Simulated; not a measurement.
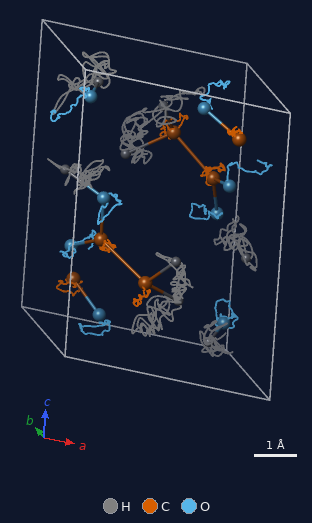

A Born-Oppenheimer molecular dynamics run of a 22-atom cell of H₄C₃O₄, 292 fs long. It starts from the last geometry of an earlier run, with fresh velocities. Lines trace each atom's path, in the colour of its element; spheres stand at the starting positions. Seen slightly off an axis in the simulation cell.

All numbers below come from DFT PBE, scalar-relativistic, plane waves, PAW. Set-up: plane-wave cutoff 420 eV; k-point mesh 2 × 2 × 1; Fermi-Dirac smearing 0.05 eV; low-accuracy preset; Langevin thermostat (NVT); set temperature 1120 K; time step 0.75 fs; friction 0.01 per fs.

How do the atoms move?

In the second half of the run the atoms are, in the root-mean-square, this far from where they began (common drift taken out): H 0.79 Å, O 0.76 Å, C 0.36 Å. The heavy atoms stay within a fraction of a molecule's size of their starting places; so short a run doesn't tell a liquid from a solid. Bond changes: one H–O contact opens and closes in turn; 3 H–O bonds break between 40 fs and 64 fs; 2 H–O bonds form between 60 fs and 76 fs. Over the second half the temperature averages 1264 K (spread ±171 K). The potential energy still changes at the end, so equilibrium isn't shown. The potential energy in the second half lies on average 6.1 meV per atom above the first frame.

Limits of the set-up: the program's low-accuracy preset was used.

The run took 16 min on 1 thread of Arm Neoverse V1 (shared host), peak memory 0.45 GiB.
